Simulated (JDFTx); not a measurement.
# A series of single points on MgBr2

System: MgBr2 (P-3m1, 3 atoms in the cell).
Method: Kohn-Sham DFT of a periodic cell, PBEsol, PseudoDojo-SR-PBEsol-0.4.1-standard, no spin polarisation (JDFTx 1.7.0 (patched build)).

The 7 runs differ only in the geometry, by an even scaling of the cell at fixed fractional positions. The structure derives from an entry of the Crystallography Open Database.

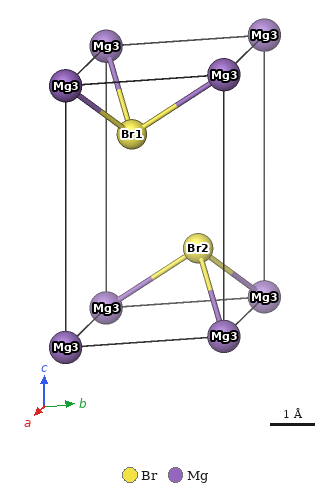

Figure 1. The structure of run 4 (ball-and-stick view of the cell of the calculation, seen slightly off an axis; atoms are numbered from 1 in the order of the input). An atom can appear more than once, as a periodic image.

## Input of run 4
```
lattice \
    7.1998565348    -3.5999282674     0.0000000000 \
    0.0000000000     6.2352586627     0.0000000000 \
    0.0000000000     0.0000000000    11.8296855402
coords-type Lattice
ion Br     0.6666666667     0.3333333333     0.7500000000 1
ion Br     0.3333333333     0.6666666667     0.2500000000 1
ion Mg     0.0000000000     0.0000000000     0.0000000000 1

ion-species pseudo/Br.upf
ion-species pseudo/Mg.upf
elec-cutoff 42 336
elec-ex-corr gga-PBEsol
kpoint-folding 8 8 5
elec-smearing Fermi 0.0018374661
elec-n-bands 18
electronic-SCF nIterations 100 energyDiffThreshold 1e-09
electronic-minimize nIterations 30 energyDiffThreshold 1e-7
forces-output-coords Cartesian

dump-name run.$VAR
dump End Ecomponents EigStats BandEigs Kpoints Forces Stress
```

Command:
```bash
jdftx -c 1 -i MgBr2.in -o MgBr2.out
```

Lattice vectors (Å) and fractional positions of run 4:
```
   3.810000    0.000000    0.000000
  -1.905000    3.299557    0.000000
   0.000000    0.000000    6.260000
Br  0.666667  0.333333  0.750000
Br  0.333333  0.666667  0.250000
Mg  0.000000  0.000000  0.000000
```

Run 5 differs from it as follows:
```diff
-    7.1998565348    -3.5999282674     0.0000000000 \
-    0.0000000000     6.2352586627     0.0000000000 \
-    0.0000000000     0.0000000000    11.8296855402
+    7.2475390935    -3.6237695467     0.0000000000 \
+    0.0000000000     6.2765529699     0.0000000000 \
+    0.0000000000     0.0000000000    11.9080301116
```

## Results, with one run withheld

| run | volume per atom (Å³) | free energy per atom, from the lowest run given (meV) | pressure (GPa) | gap on the mesh (eV) |
| --- | --- | --- | --- | --- |
| 1 | 24.658 | 4.93 | 1.70 | 4.38 |
| 2 | 25.183 | 0.95 | 0.73 | 4.29 |
| 3 | 25.707 | 0.00 | −0.15 | 4.20 |
| 4 | 26.232 | 1.75 | −0.93 | 4.12 |
| 5 | 26.757 | ? | ? | ? |
| 6 | 27.281 | 12.27 | −2.25 | 3.96 |
| 7 | 27.806 | 20.56 | −2.81 | 3.89 |

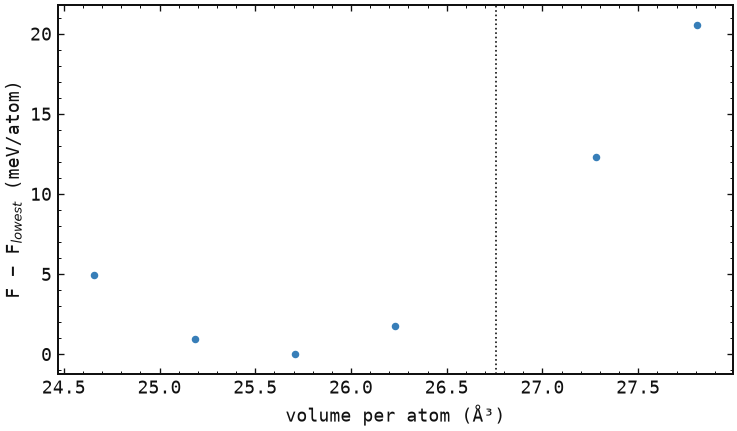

Figure 2. Free energy per atom of the runs given; the dotted line marks run 5.

Estimate the energy of run 5 from the others.

A cubic polynomial in V^(−2/3) (the Birch–Murnaghan form), fitted to the 6 runs given, misses them by under 0.01 meV per atom. With x = V^(−2/3) − 0.11363 Å⁻², it reads F = 1.1053 − 1593.7 x + 5.5358e+05 x² + 1.0245e+06 x³ (meV per atom). At run 5 it gives 5.93 meV per atom, and the run itself gives 5.92. The slope of the fit gives a pressure −dF/dV of −1.62 GPa there, and the run prints −1.63 GPa. The fit has its minimum at 25.621 Å³ per atom, where V d²F/dV² gives 41.1 GPa. Cell shape and fractional positions are held, so this is the stiffness under even scaling; the relaxed bulk modulus wasn't computed and can be far lower in a crystal of layers, chains or molecules like this one. The gap on the mesh goes, without turning, from 4.38 eV in run 1 to 3.89 eV in run 7; run 5 has 4.04 eV. These are gaps of this functional on this mesh, which can miss the band edges; they aren't the measured gap.

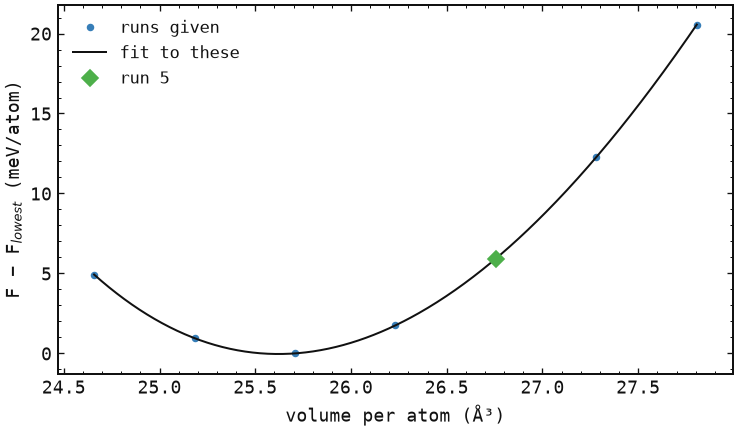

Figure 3. The fit and the withheld run.

## Some lines of the output (run 5)
```
[...]
unit cell volume = 541.691
     Etot =      -86.5667915183807679
        F =      -86.5667915183807679
	HOMO-LUMO gap: +0.148305
	Optical gap  : +0.148305 at state 0 ( [ +0.000000 +0.000000 +0.000000 ] spin 0 )
```

Cost: 7 timed runs behind this (PBEsol equation of state; inputs of 3 atoms) needed 1.8 to 2.2 min of wall time each (median 1.9 min), on one thread of Intel Xeon 6975P-C (Granite Rapids). The hosts were shared with other jobs.
